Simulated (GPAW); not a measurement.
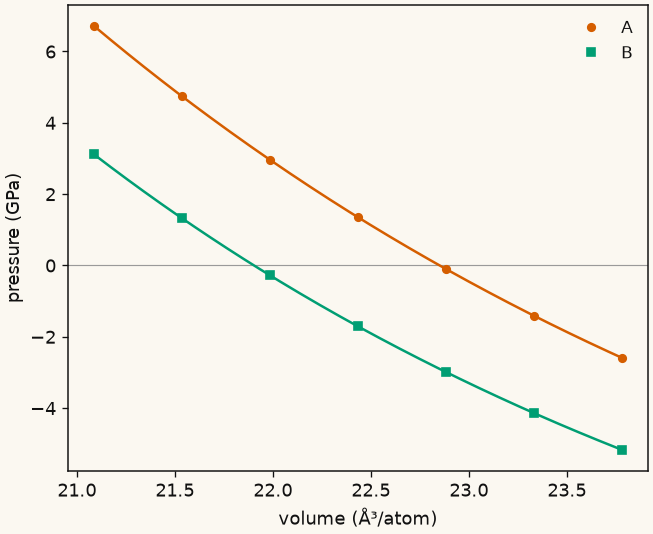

The figure shows the pressure against volume, with one curve for each functional, for As (space group Cmce). The labels are replaced by letters. In alphabetical order the cases are: LDA; r2SCAN.

Method: PAW DFT in plane waves, on a grid or in atomic orbitals, no spin polarisation; energies at scaled volumes of the given cell, shape and fractions fixed, counted from the fit's minimum, third-order Birch-Murnaghan fit (GPAW 26.7.0). All runs: no spin polarisation.

- k mesh: 6×6×5
- occupations: Fermi–Dirac
- smearing width: 0.05 eV
- potentials: GPAW PAW data sets (gpaw data 1.2.1)
- wave cutoff: 600 eV

**Which letter stands for which functional?**

A: r2SCAN; B: LDA.

Caveats: the atomic fractions, and in a volume scan the shape, are frozen while scaling, which makes layered, chain and framework solids too stiff.

Wall time of the runs with 4 atoms in the input: LDA equation of state, 7.1 min on one thread of Arm Neoverse V2; r2SCAN equation of state, 13 min on 4 MPI ranks of Arm Neoverse V1. The times give a sense of scale, and aren't a controlled comparison. The hosts were shared with other jobs.
